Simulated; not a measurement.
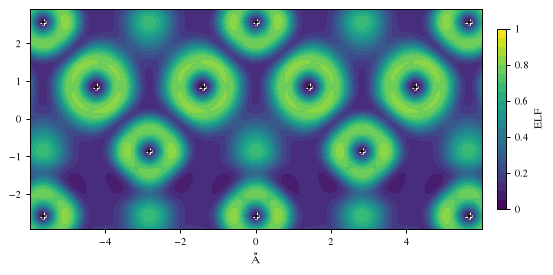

The electron localisation function on a plane through atoms (crosses mark nuclei in the plane).

Method: DFT, LDA, PAW with the program's default frozen-core files, scalar-relativistic.

Candidates:
A. TiZn$_{3}$, a = 3.85 Å, b = 3.85 Å, c = 3.93 Å, α = 90.00°, β = 90.00°, γ = 90.00°. Space group P4/mmm; changed on purpose from its base cell (equal xx and yy strain of -2 %, PAW files); computed pressure about −6 GPa in this cell; computed without spin polarisation.
B. NbN, a = 2.97 Å, b = 2.97 Å, c = 5.65 Å, α = 90.00°, β = 90.00°, γ = 120.00°. Space group P6₃/mmc; changed on purpose from its base cell (zz strain of +2 %, PAW files); computed pressure about −15 GPa in this cell.

Q: Which candidate gave the map?

A: Candidate B: NbN on the (110) plane of the conventional cell, which holds Nb and N. Nb–N (2.22 Å): the ELF peaks at about 0.80 in the valence shell of N, 0.7 Å from its nucleus, and is about 0.20 at the midpoint (no localised pair shows between them).

Cost: of two timed runs behind this (inputs of 4 atoms), the shorter took 4 s of wall time and the longer 9.8 s, on one thread of Arm Neoverse V2 or Intel Xeon Platinum 8488C (Sapphire Rapids). The hosts were shared, and the program was a development build.
